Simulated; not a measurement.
# MgCdTe2: what the fields show

Input file:

```
crystal:
  lattice:
    - [2.305107529, 1.3308544524, 7.5003920234]
    - [-2.305107529, 1.3308544524, 7.5003920234]
    - [0.0, -2.6617089048, 7.5003920234]
  atoms:
    - { symbol: Mg, position: [0.5008354521, 0.5008354521, 0.5008354521] }
    - { symbol: Cd, position: [0.9994967281, 0.9994967281, 0.9994967281] }
    - { symbol: Te, position: [0.8733057961, 0.8733057961, 0.8733057961] }
    - { symbol: Te, position: [0.3763630236, 0.3763630236, 0.3763630236] }
kpoints:
  mp_grid: { grid: [6, 6, 6] }
  band_path:
    path:
      - [0.0, 0.0, 0.0]
      - [-0.5, -0.5, -0.5]
      - [-0.5, -0.1876561592, -0.8123438408]
      - [-0.1876561592, 0.1876561592, -0.5]
      - [0.0, 0.0, -0.5]
      - [0.0, 0.3438280796, -0.3438280796]
      - [-0.3438280796, 0.0, -0.6561719204]
      - [-0.5, 0.0, -0.5]
    npoints: 1
hamiltonian:
  xc: pbe
scf:
  occupations: { method: fixed }
  n_extra_bands: 10
magnetization:
  noncollinear: true
  spin_orbit: true
output:
  forces: true
  stress: true
  eigenvalues: true
  write_density: true
  write_potential: true
  elf: true
  volumetric_format: npy
```

Launched as:

```sh
dft run input.yaml --threads 2 --pin off --max-ram 2211MiB --backend cpu --events-out ev --progress --plain --runs-dir out
```

Below, planes, directions and counts refer to the conventional cell (a = 4.61 Å, b = 4.61 Å, c = 22.50 Å, α = 90.00°, β = 90.00°, γ = 120.00°).

Space group R3m; a cell that goes back to a database of computed crystals (as listed there, or changed since), not necessarily the ambient phase; started from the database structure prototype, which need not be the ambient phase.

Computed with an electronic-structure code, DFT, PBE with spin-orbit coupling, plane waves, PAW.

The density is the valence pseudo-density of a PAW calculation; it isn't the true density close to the nuclei.

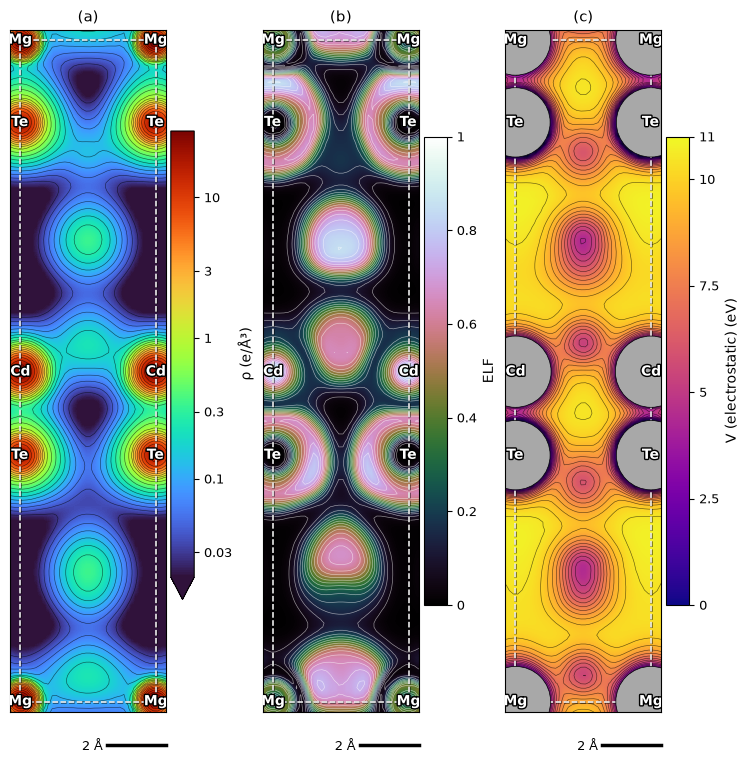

Figure 1. (a) valence pseudo-density; (b) ELF; (c) electrostatic potential energy of an electron on the (010) plane of the conventional cell. Grey discs cover the atomic cores in the potential map.

Q: What does the map show?

A: Atoms in the plane: Mg, Cd and Te. Mg–Te (2.80 Å): ρ at the midpoint is about 0.31 e/Å³; the ELF peaks at about 0.85 in the valence shell of Te, 1.4 Å from its nucleus, and is about 0.85 at the midpoint. Cd–Te (2.84 Å): ρ at the midpoint is about 0.33 e/Å³; the ELF is about 0.50 at the midpoint. Between the atoms the lowest density in this plane is 0.007 e/Å³. The features right at Cd lie inside the PAW spheres, where the map follows smoothed inner orbitals and isn't to be read closely. Outside the cores the potential energy rises away from the atoms and is highest about 2.8 Å from the nearest atoms; its zero is arbitrary.

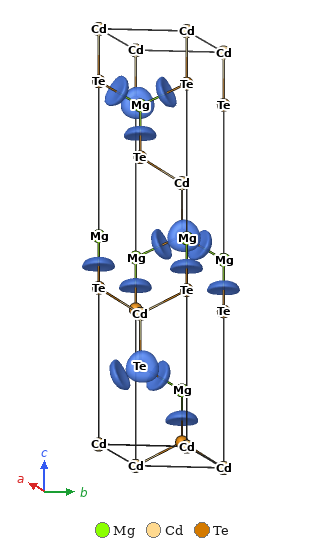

Figure 2. Isosurface of the electron localisation function at 0.75 (blue), seen at an oblique angle. Core shells and regions of very low density are left out. Sticks mark near contacts.

Q: What do the ELF domains correspond to?

A: At this value the surface marks out twelve lobes of the valence shell of Te pointing towards Mg (polar bonds), counted in one cell of 12 atoms. Regions shared between cells count once.

Q: Does the calculation give a band gap?

A: It is gapped, with a Kohn–Sham gap of 1.1 eV at the computed k-points (the band edges may lie off the mesh, which would make the gap smaller).

Timing: the run behind this (4 atoms in its input) took 27 s (wall time) on 2 threads of Intel Xeon 6975P-C (Granite Rapids), with a peak memory of 1.1 GiB. The host was shared, and the program was a development build.
